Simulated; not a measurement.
Cell and atoms:

```xyz
2
Lattice="3.1587 0.0000 0.0000 0.0000 3.1587 0.0000 0.0000 0.0000 3.0323" Properties=species:S:1:pos:R:3 pbc="T T T"
Nb    0.0000    0.0000    0.0000
Ru    1.5793    1.5793    1.5162
```

Q: What does this file describe?

A: Its composition is NbRu. The space group is P4/mmm (No. 123); the lattice is primitive tetragonal. The cell has 2 atoms, namely 1 Nb, 1 Ru.

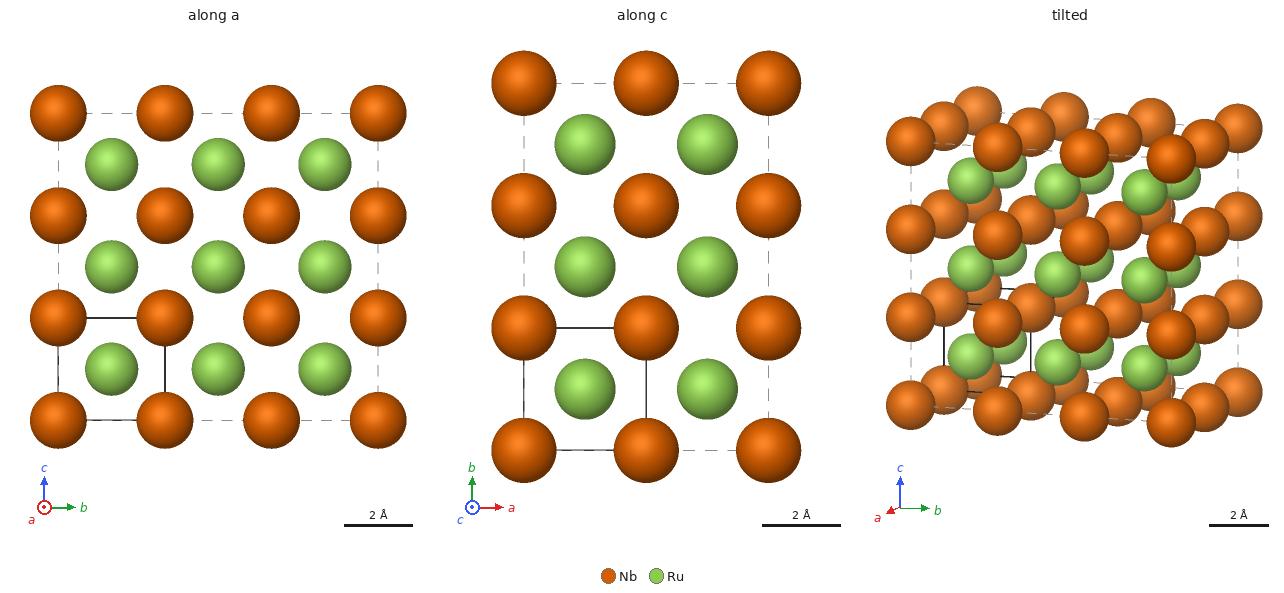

The image is a spheres-only drawing of a crystal, viewed along the a axis, along the c axis and slightly off an axis. The drawing covers 2×3×3 cells, and the solid lines enclose one conventional unit cell.

It goes back to a structure as deposited in the Crystallography Open Database. Later steps of the study changed the cell or its atoms. A calculation with the program used it as input.

At this level of theory the run's own cell isn't at rest (compressed, at 11 GPa), so its distances can differ from those at equilibrium, the more so the softer the solid.

The r2SCAN single point behind this (2 atoms in its input) took 30 s (wall time) on one thread of Arm Neoverse V2, with a peak memory of 0.55 GiB. The host was shared, so the time is rough. The program was a development build.
